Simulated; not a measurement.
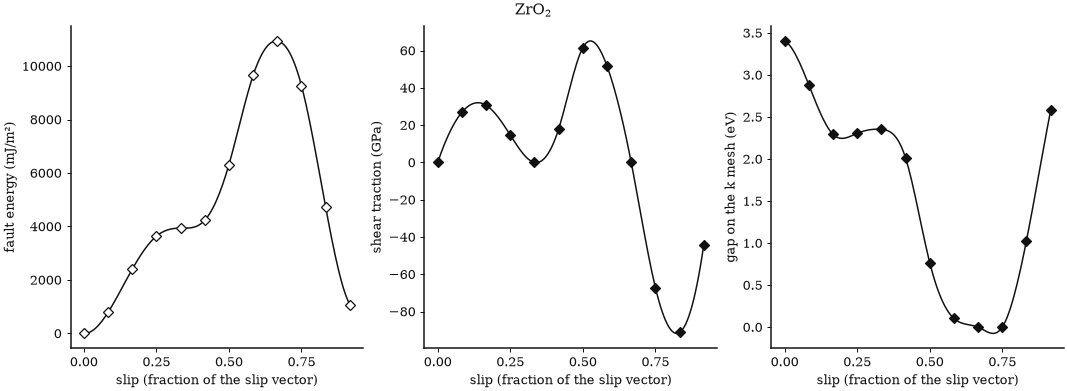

Plotted: fault energy, shear traction and gap on the k mesh against slip for ZrO₂, space group Fm-3m (No. 225).

Structure:
```xyz
9
Lattice="2.5579 -2.5579 0.0000 2.5579 0.0000 -2.5579 5.1158 5.1158 5.1158" Properties=species:S:1:pos:R:3 pbc="T T T"
Zr    6.8211    1.7054    4.2632
Zr    4.2632    1.7054    1.7054
Zr    4.2632   -0.8525   -0.8525
O     5.5422    0.4264    0.4264
O     2.9843   -2.1315    0.4264
O     5.5422    2.9843    2.9843
O     8.1001    2.9843    2.9843
O     5.5422    0.4264    2.9843
O     2.9843    0.4264    0.4264
```

Calculation: rigid slide of a crystal across a plane by tilting cell vector c, one fault a cell, unrelaxed, by plane-wave density functional theory with PAW datasets, free energies less that of the undisturbed cell; scalar-relativistic. Level: PBE, no spin polarisation.

| setting | value |
| --- | --- |
| wave cutoff | 420 eV |
| k mesh | 7×7×3 |
| occupations | Gaussian |
| smearing width | 0.05 eV |
| k shift | (0, 0, 0) (mesh steps) |
| start | relaxed |
| height of the cut | 0 (fraction of cell vector c) |
| slip vector | (1, 1) (multiples of cell vectors a and b) |

How high is the barrier to slip, and is there a metastable fault?

The highest fault energy among the points, a lower bound to the barrier to rigid slip along this vector, is 10900 mJ/m² at slip 0.667; no local minimum, hence no metastable fault, shows among the points.

How does the shear traction vary with slip?

It goes from 0 GPa at slip 0.0000 to −44 GPa at 0.9167, not monotonically, with a high of 62 GPa at 0.5000 and a low of −91 GPa at 0.8333.

Limits of the calculation: gap closes along the scan on a mesh chosen for the insulator; no spin polarisation, a magnetic state may lie lower; odd k mesh can miss points on the zone edge.

Cost: 12 of the runs behind this (PBE single point; inputs of 9 atoms) took 4.4 to 17 s of wall time each (median 12 s), on 2 threads of Arm Neoverse N1. Launch command: `dft run input.yaml --threads 2 --pin off --max-ram 5120MiB --backend cpu --events-out ev --progress --plain --runs-dir out`. The hosts were shared with other jobs. The program was a development build.
